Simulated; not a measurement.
A series of calculations on FeI₂

Part 1: Relaxation

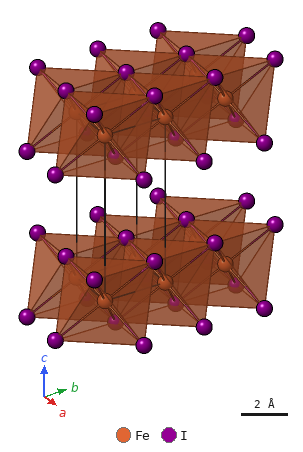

Starting structure of solid FeI2 (built on the FeI2-type type). Style: polyhedral. Shown: the cell of the calculation, repeated 1 × 2 × 1 with one cell outlined, slightly off an axis.

Case: volume × 0.960.

The calculation used DFT PBE, scalar-relativistic, plane waves, PAW.

The input:
```yaml
crystal:
  lattice:
    - [3.9870967157, 0.0, 0.0]
    - [-1.9935483578, 3.4529270431, 0.0]
    - [0.0, 0.0, 7.5828010359]
  atoms:
    - { symbol: Fe, position: [0.0, 0.0, 0.0], spin: 3.78 }
    - { symbol: I, position: [0.3333333333, 0.6666666667, 0.2112223942] }
    - { symbol: I, position: [0.6666666667, 0.3333333333, 0.7887776058] }
basis:
  ecutwfc: 420
  ecutrho_ratio: 4
kpoints:
  mp_grid: { grid: [10, 10, 6] }
hamiltonian:
  xc: pbe
scf:
  occupations: { method: gaussian, width: 0.05 }
output:
  forces: true
  stress: true
  eigenvalues: true
  populations: true
magnetization:
  spin_polarized: true
relax:
  f_tol: 0.01
  max_steps: 40
  cell: { stress_tol: 0.1, fix: [volume] }
```

Run as
```bash
dft run input.yaml --threads 4 --pin off --max-ram 7168MiB --backend cpu --events-out ev --progress --plain --runs-dir out
```

Q: Where does the relaxation end?

A: The largest moves relative to the cell, 0.031 Å, are those of I2 and I3. I3 goes along −c. Fe stays in place. The drawn cell changes at constant volume: a = b 3.987 → 4.012 Å (+0.6 %), c 7.583 → 7.489 Å (−1.2 %). Among the contacts that change: Fe1–I2 2.804 → 2.822 Å. The space group stays P-3m1 (No. 164). Over 3 accepted moves (4 points after the start) the energy falls by 1.7 meV per atom. The largest force component goes from 0.13 to 0.0051 eV/Å. Pressure: 0.77 GPa at the start and 0.15 GPa at the end. The SCF was repeated once at an unchanged geometry on a basis and grid sized afresh for the cell, which shifted the energy by less than 0.05 meV per atom at most. The run took 30 s on 4 threads of Intel(R) Xeon(R) Platinum 8488C (Sapphire Rapids), on a shared host, peak memory 0.73 GiB.

After the run, drawn alike:

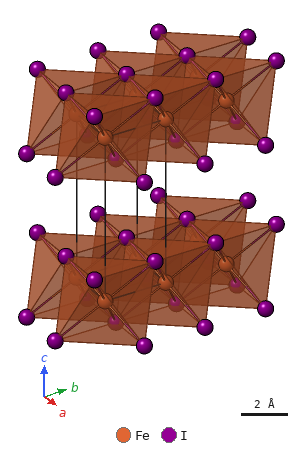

Limits of the set-up: without a dispersion correction the spacing of layers or molecules that only dispersion holds together is unreliable.

Part 2: Relaxation

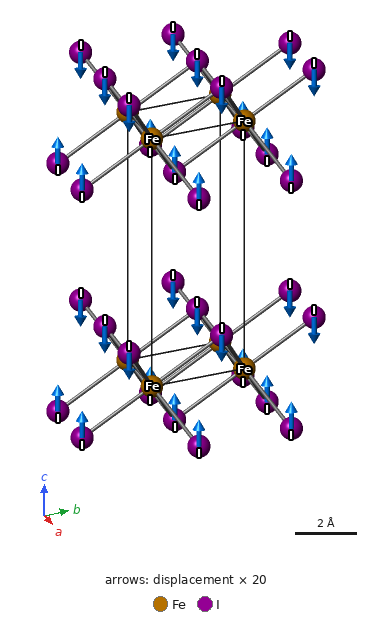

A relaxation of a crystal of FeI2 (built on the FeI2-type type). The starting structure is drawn; blue arrows show the displacements (the part carried along by the change of the cell is left out), magnified 20 times.

A ball-and-stick model of the cell of the calculation, seen slightly off an axis.

Case: volume × 1.100.

Method: DFT PBE, scalar-relativistic, plane waves, PAW. Set-up: plane-wave cutoff 420 eV; k-point mesh 10 × 10 × 6; occupations gaussian; smearing width 0.05 eV; collinear spin; cell relaxed at fixed volume; force threshold 0.01 eV/Å; at most 40 steps.

Question: Which element moves most?

Answer: Iodine: up to 0.045 Å, against 0.000 Å for iron.

Question: Describe the change and its energy.

Answer: The largest moves relative to the cell, 0.045 Å, are those of I atoms. Fe stays in place. The drawn cell changes at constant volume: a = b 4.062 → 4.025 Å (−0.9 %), c 8.370 → 8.527 Å (+1.9 %). Among the contacts that change: Fe–I 2.854 → 2.828 Å. The space group stays P-3m1 (No. 164). Over 4 accepted moves (5 points after the start) the energy falls by 7.9 meV per cell of the calculation. The largest force component goes from 0.16 to 0.0031 eV/Å. Pressure: −0.79 GPa at the start and −0.06 GPa at the end. At 1 point the geometry stayed and the basis and grid were re-selected for the new cell (energy shift of less than 0.05 meV per cell of the calculation at most each time).

Limits of the set-up: without a dispersion correction the spacing of layers or molecules that only dispersion holds together is unreliable.

Part 3: A change

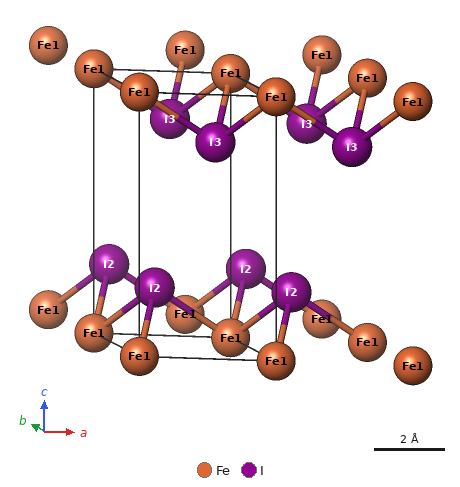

Reference structure: solid FeI2 (built on the FeI2-type type). Style: ball-and-stick. Shown: the cell of the calculation, repeated 2 × 2 × 1 with one cell outlined, slightly off an axis.

The calculation used DFT PBE, scalar-relativistic, plane waves, PAW. Settings: plane-wave cutoff 420 eV; k-point mesh 10 × 10 × 6; occupations gaussian; smearing width 0.05 eV; collinear spin.

Now this is done to it. The cell is strained by +0.5 % along [2 0 −1], −0.5 % along [2 0 1], none along the third axis (volume 0.0 %), the atoms keeping their fractional coordinates. No relaxation follows.

Input file:
```yaml
crystal:
  lattice:
    - [4.0232058314, 0.0, -0.0201160292]
    - [-2.0116029157, 3.4841984546, 0.0100580146]
    - [-0.0387880073, 0.0, 7.7576014646]
  atoms:
    - { symbol: Fe, position: [0.0, 0.0, 0.0], spin: 3.79 }
    - { symbol: I, position: [0.3333333333, 0.6666666667, 0.2075666192] }
    - { symbol: I, position: [0.6666666667, 0.3333333333, 0.7924333808] }
basis:
  ecutwfc: 420
  ecutrho_ratio: 4
kpoints:
  mp_grid: { grid: [10, 10, 6] }
hamiltonian:
  xc: pbe
scf:
  occupations: { method: gaussian, width: 0.05 }
output:
  forces: true
  stress: true
  eigenvalues: true
  populations: true
magnetization:
  spin_polarized: true
```

Launched with:
```bash
dft run input.yaml --threads 4 --pin off --max-ram 7168MiB --backend cpu --events-out ev --progress --plain --runs-dir out
```

Question: What does the calculation give for the changed structure?

Answer: The energy changes by less than 1 meV per atom. Pressure: 0.0 GPa before, 0.0 GPa after. The principal stresses (compression positive) are 0.1 GPa along [2 0 1], −0.1 GPa along [2 0 −1], none along the third axis. The largest forces, 0.028 eV/Å, act on I2 and I3. The absolute magnetisation stays at 4.02 μB per cell. Among the bonded contacts that change: Fe–I 2.826 → 2.815 to 2.838 Å. The space group (tolerance 0.01 Å) goes from P-3m1 (No. 164) to P-1 (No. 2).

Limits of the set-up: without a dispersion correction the spacing of layers or molecules that only dispersion holds together is unreliable.
